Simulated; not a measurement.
The coordinates of a crystal:

```cif
data_structure
_symmetry_space_group_name_H-M 'P 1'
_symmetry_Int_Tables_number 1
_cell_length_a 3.8167
_cell_length_b 3.8167
_cell_length_c 3.8167
_cell_angle_alpha 90.000
_cell_angle_beta 90.000
_cell_angle_gamma 90.000
_cell_volume 55.60
loop_
_atom_site_label
_atom_site_type_symbol
_atom_site_fract_x
_atom_site_fract_y
_atom_site_fract_z
_atom_site_occupancy
Nd1 Nd 0.50000 0.50000 0.50000 1
Mg1 Mg 0.00000 0.00000 0.00000 1
```

Question: Say what kind of structure these coordinates give.

Answer: The solid is NdMg. It is primitive cubic, space group Pm-3m (No. 221). The structure is of the kind named caesium chloride (CsCl, B2) type. With Z = 1, the cell contains 1 Nd, 1 Mg. Nd is surrounded by eight Mg in a cubic arrangement at 3.31 Å. Around each Mg lie eight Nd in a cubic arrangement at 3.31 Å. The bonds build a three-dimensional framework.

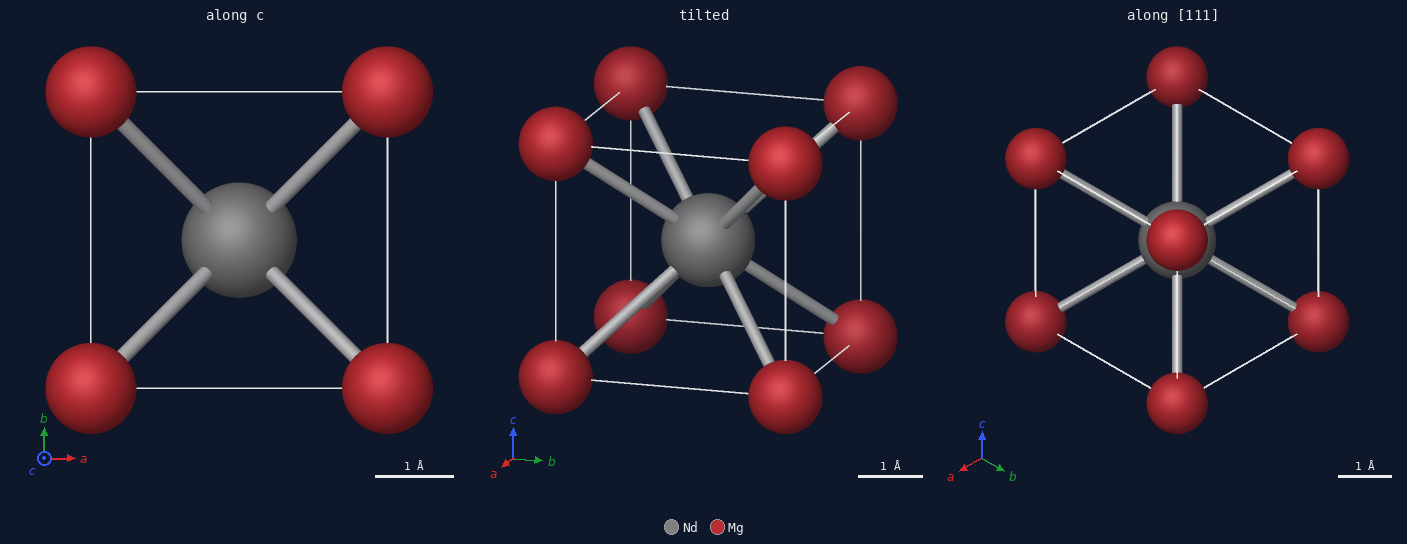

Crystal structure, ball-and-stick style, seen along the c axis, slightly off an axis and along [111]. Atoms at the boundary of the conventional unit cell (the box) are drawn once for each face, edge or corner they touch. Colours: neodymium grey, magnesium red.

The structure comes from a structure as deposited in the Crystallography Open Database. The cell was then strained or its atoms displaced on purpose. An electronic-structure calculation with the program was run on it.

Run time: the run behind this (2 atoms in its input) took 4 min of wall time on one thread (processor not recorded). Launch command: `dft run input.yaml --threads 1 --pin off --max-ram 3072MiB --backend cpu --events-out ev --progress --plain --runs-dir out`. The program was a development build.
